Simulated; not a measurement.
System: BeTe, space group F-43m (No. 216).

Input of the run:
```
crystal:
  lattice:
    - [0.0, 2.77, 2.77]
    - [2.77, 0.0, 2.77]
    - [2.77, 2.77, 0.0]
  atoms:
    - { symbol: Te, position: [0.75, 0.75, 0.75] }
    - { symbol: Be, position: [0.0, 0.0, 0.0] }
hamiltonian:
  xc: pbesol
  pseudopotentials: { kind: paw }
kpoints:
  mp_grid: { grid: [6, 6, 6] }
scf:
  occupations: { method: fixed }
output:
  forces: true
  stress: true
elastic:
  mode: relaxed_ion
  stencil: two_point
```

Run as:
```bash
dft run input.yaml --threads 2 --pin off --max-ram 5632MiB --backend cpu --events-out ev --progress --plain --runs-dir out
```

Calculation: plane-wave DFT, no spin polarisation; elastic constants in Voigt order on the axes of the given cell. Level: PBEsol.

k mesh 6×6×6; occupations fixed; potentials built-in PAW; wave cutoff 420 eV; density cutoff 1680 eV; program settings xc grid level 2, xc grid task forces.

Describe the result: the sound velocities against the direction of travel in the xy plane, from the elastic constants and the density.

Along x the longitudinal wave runs at 4.54 km/s and the transverse ones at 3.17 and 3.17 km/s, the same along y and z; along x + y they run at 4.99, 3.17 and 2.40 km/s (density 5.34 g/cm³). Over all directions E runs from 80 to 128 GPa, a ratio of 1.59. E is 80 GPa along x, y and z alike, and 128 GPa along the body diagonal x + y + z. The Hill averages are K = 69 GPa and G = 43 GPa; K/G = 1.62.

Stiffness matrix C (GPa), Voigt order:
```
       xx     yy     zz    yz    xz    xy
xx  110.2   48.8   48.8   0.0   0.0   0.0
yy   48.8  110.2   48.8   0.0   0.0   0.0
zz   48.8   48.8  110.2   0.0   0.0   0.0
yz    0.0    0.0    0.0  53.6   0.0   0.0
xz    0.0    0.0    0.0   0.0  53.6   0.0
xy    0.0    0.0    0.0   0.0   0.0  53.6
```

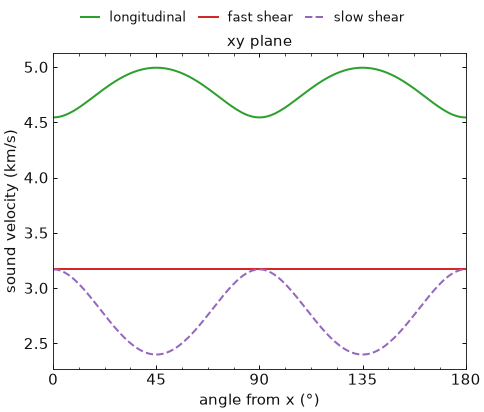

Cost: the PBEsol elastic-constant run behind this (2 atoms in its input) took 21 s on 2 threads of Intel Xeon at 2.5 GHz (Skylake/Cascade Lake), with a peak memory of 0.37 GiB. The host was shared, and the program was a development build.
